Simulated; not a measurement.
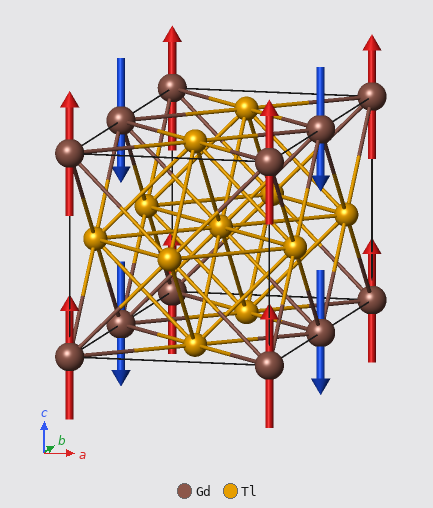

Drawn in the ball-and-stick manner and seen slightly off an axis. Lines trace the edges of the simulation cell. Arrows are the site magnetic moments above 0.25 μB; longer means larger, and red and blue are up and down (without spin-orbit coupling the axis itself is arbitrary).

This is the lowest state found for GdTl3. All computed values are from the program, DFT, PAW plane waves, PBE. Settings: E_cut = 420 eV, a 5×3×5 k-point grid, Gaussian smearing of 0.17 eV, collinear spins.

Characterise the magnetic order.

Antiferromagnetic (within this cell). Site moments: 1 Gd +7.0 μB and 1 Gd −7.0 μB. The net spin moment of the whole cell is 0.0 μB.

It goes back to a structure as deposited in the Crystallography Open Database, scaled to 104.3 % of the listed volume. This is the structure after a relaxation with the program, DFT, PAW plane waves, PBE.

The run behind this (8 atoms in its input) took 2.5 min (wall time) on 2 threads of Intel Xeon Platinum 8375C (Ice Lake). The host was shared with other jobs. The program was a development build.
